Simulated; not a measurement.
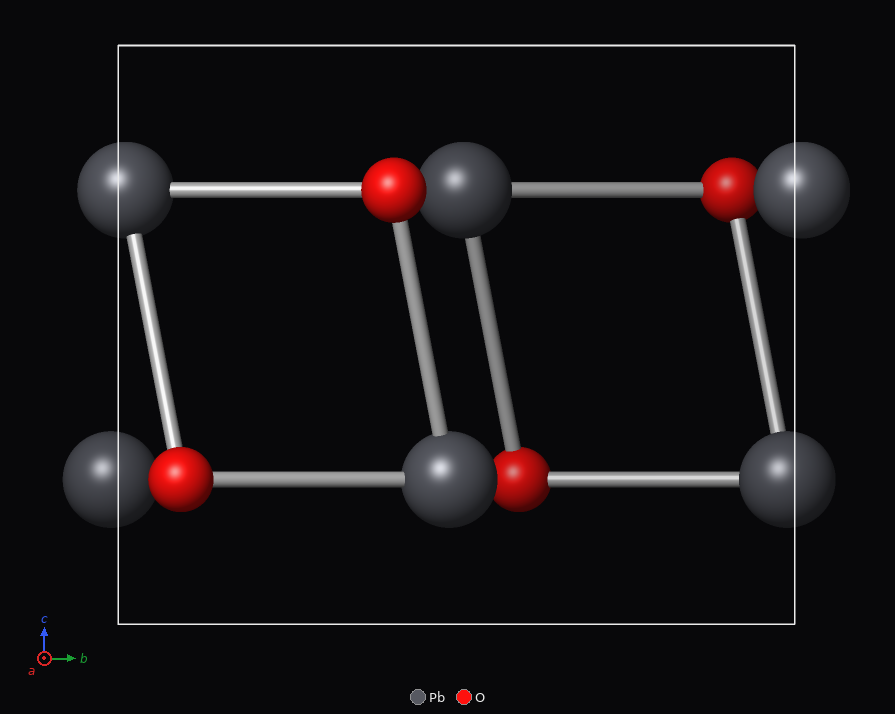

This ball-and-stick model is shown along the a axis. The parallelepiped is the conventional unit cell.

The cell is given by a = 5.93 Å, b = 5.50 Å, c = 4.71 Å, α = 90.00°, β = 90.00°, γ = 90.00°.

### What is the formula of the compound?

PbO. The cell holds 4 Pb, 4 O, counting shared atoms by their share.

### Describe the connectivity.

The contacts within bonding distance build PbO layers parallel to (100).

The model was built from a structure as deposited in the Crystallography Open Database. The geometry was optimised with the program, DFT, r2SCAN+rVV10, plane waves, PAW.

Time and hardware: the r2SCAN+rVV10 relaxation behind this (8 atoms in its input) took 71 s on 4 threads of Arm Neoverse V2, with a peak memory of 1.1 GiB. The host was shared with other jobs. The program was a development build.
